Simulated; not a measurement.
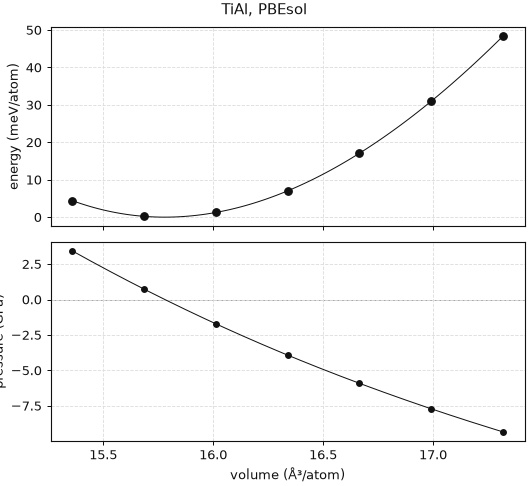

The figure shows the energy and pressure against volume for TiAl, space group P4/mmm (No. 123).

Structure:
```
Ti Al
1.0
     2.83730    0.00000    0.00000
     0.00000    2.83730    0.00000
     0.00000    0.00000    4.05910
Ti Al
1 1
Direct
  0.00000 0.00000 0.00000
  0.50000 0.50000 0.50000
```

Calculation: all-electron LAPW DFT, no spin polarisation; energies at scaled volumes of the given cell, shape and fractions fixed, counted from the fit's minimum, third-order Birch-Murnaghan fit. Level: PBEsol.

| setting | value |
| --- | --- |
| k mesh | 9×9×7 |
| occupations | Fermi–Dirac |
| smearing width | 0.05 eV |
| potentials | all electron LAPW, scalar relativistic |
| program settings | basis error eV/atom 0.001 |

**What equilibrium volume and bulk modulus follow from the curve?**

A third-order Birch–Murnaghan fit gives V0 = 15.78 Å³/atom, B0 = 120 GPa and B′ = 3.9.

**What does the pressure do across the range?**

It falls from 3.44 GPa at volume 15.36 Å³/atom to −9.34 GPa at 17.32 Å³/atom, and changes sign near 15.78 Å³/atom.

Limits of the calculation: the atomic fractions, and in a volume scan the shape, are frozen while scaling, which makes layered, chain and framework solids too stiff.

The computed values:

```tsv
volume (Å³/atom)	energy (meV/atom)	pressure (GPa)
15.36	4.43	3.44
15.68	0.22	0.74
16.01	1.25	-1.71
16.34	7.03	-3.92
16.67	17.08	-5.91
16.99	31.01	-7.71
17.32	48.42	-9.34
```

Time and hardware: the PBEsol equation of state behind this (2 atoms in its input) took 50 s of wall time on one thread of Arm Neoverse V2. The host was shared with other jobs. The program was a development build.
